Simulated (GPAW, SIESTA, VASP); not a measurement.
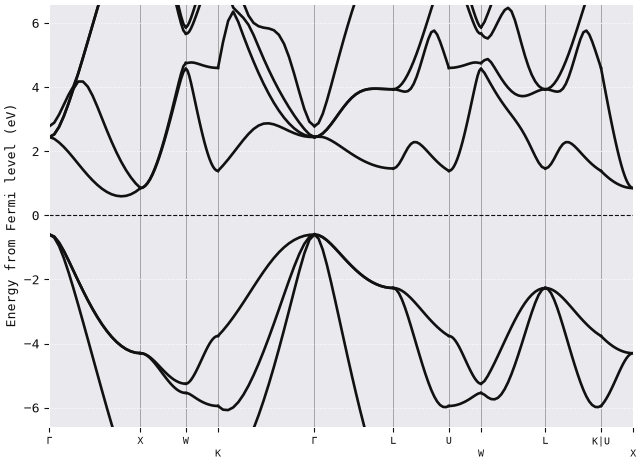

Band structure. Energies are counted from the Fermi level, put mid-gap where there is a gap.

### Which system does the plot belong to?
A. cubic perovskite-type CsSnBr3, space group Pm-3m (No. 221), 5 atoms in the cell (cubic a = 5.839 Å); PBEsol
B. zincblende BAs, space group F-43m, 2 atoms in the primitive cell (cubic a = 4.955 Å); PBE
C. GaN, space group P2_1, close to P6_3mc, 4 atoms in the cell (a = 3.18 Å, b = 3.15 Å, c = 5.17 Å, α = 90.00°, β = 90.00°, γ = 119.14°); PBEsol

B. The material is gapped. The gap along this path is 1.19 eV and indirect, from the valence-band top at Γ to the conduction-band bottom between Γ and X; the smallest direct gap is 3.04 eV, at Γ. Three bands meet at the valence-band top at Γ: it is triply degenerate (spin aside). The top valence band spans 4.7 eV and the lowest conduction band 4.0 eV. A face-centred cubic lattice: the path Γ–X–W–K–Γ–L–U–W–L–K|U–X runs through the special points of its Brillouin zone.

Level of theory: PBE, VASP PAW PBE potentials, release 64 (B, As), no spin polarisation, no spin-orbit coupling, 2×2×2 k mesh, 520 eV cutoff, Gaussian smearing of 0.02 eV; code VASP 6.6.1.

The k mesh is coarse (spacing up to 1.10 Å⁻¹), so the values aren't converged. Spin-orbit coupling is left out, which matters for As. LDA, GGA and most meta-GGA functionals understate gaps. The cell was derived from a database entry in an earlier step, so it needn't be the measured one.

Wall times: PBEsol band structure in GPAW (4 atoms), 1.7 min on one thread of Arm Neoverse V1. The hosts were shared with other jobs.
